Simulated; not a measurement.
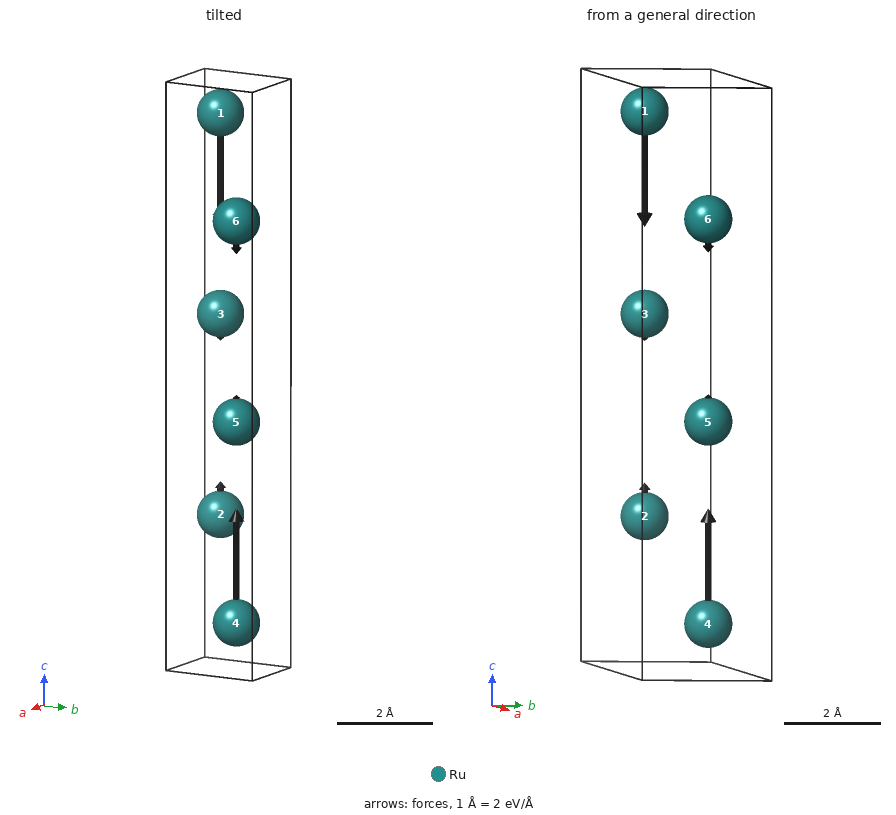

A spheres-only rendering, viewed slightly off an axis and from a general direction. The lines enclose the simulation cell; boundary atoms appear with their images. The arrows are the computed forces on the atoms.

System: Ru. All computed values are from DFT PBE, scalar-relativistic, plane waves, PAW. Settings: a cutoff energy of 420 eV, k-point mesh 25×25×5, Gaussian smearing of 0.15 eV, no spin polarisation.

Has this structure been optimised to equilibrium?

No. The atoms still feel forces of up to about 4 eV/Å, far above a usual threshold of 0.01 to 0.03 eV/Å.

Find the atom with the largest force.

Ru1 and Ru4, about 4 eV/Å.

Its origin is a structure as deposited in the Crystallography Open Database. The crystal was then opened or pressed together across a cut. It went into a calculation with the program.

Timing: the PBE single point behind this (6 atoms in its input) took 17 s on 2 threads of Intel Xeon Platinum 8488C (Sapphire Rapids), with a peak memory of 1.1 GiB. The host was shared, and the program was a development build.
